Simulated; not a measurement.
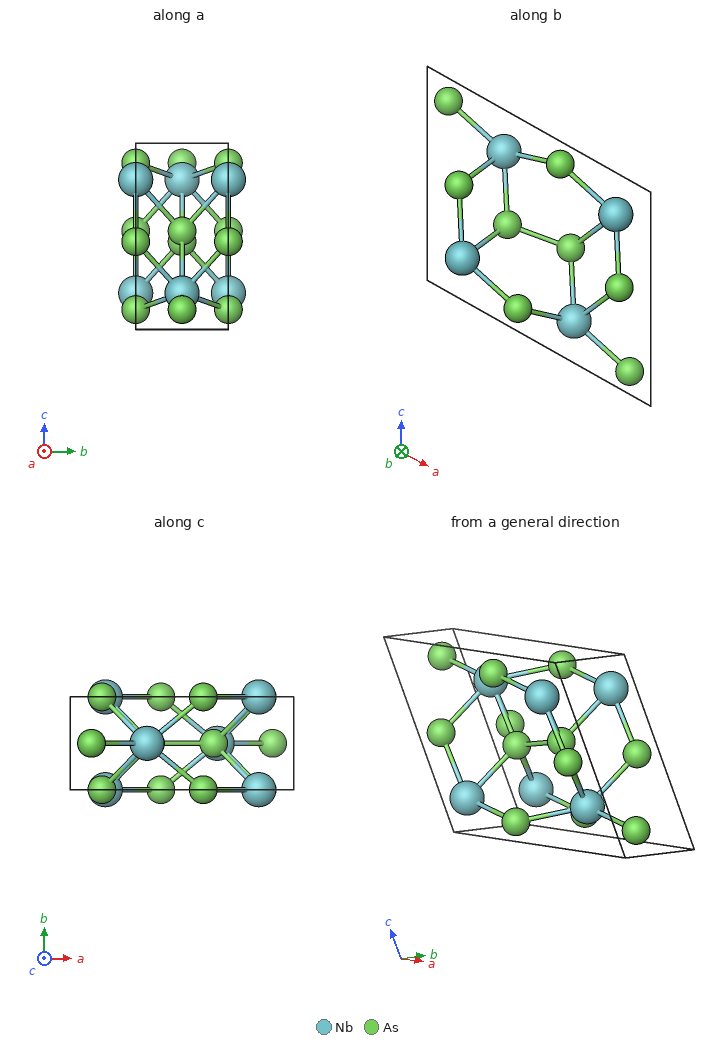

The figure gives a ball-and-stick picture of the atoms, viewed along the a axis, along the b axis, along the c axis and from a general direction. The conventional unit cell is drawn as a box.

What is the formula of the compound?

Answer. NbAs2. The cell holds 4 Nb, 8 As, counting shared atoms by their share.

Identify the Bravais lattice.

Answer. Base-centred monoclinic.

Name the space group.

Answer. C2/m (No. 12), with Nb on 4i, As on 4i and As on 4i.

How do the bonded atoms link up through the crystal?

Answer. The bonds build a three-dimensional framework.

It goes back to a measured structure from the Crystallography Open Database. Earlier steps of the study may have refined or changed the cell and positions. The program was used for an electronic-structure calculation on it.

A run of the PBE single point behind this (6 atoms in its input) took 4.9 min on one thread of Arm Neoverse V2. The host was shared with other jobs. The program was a development build.
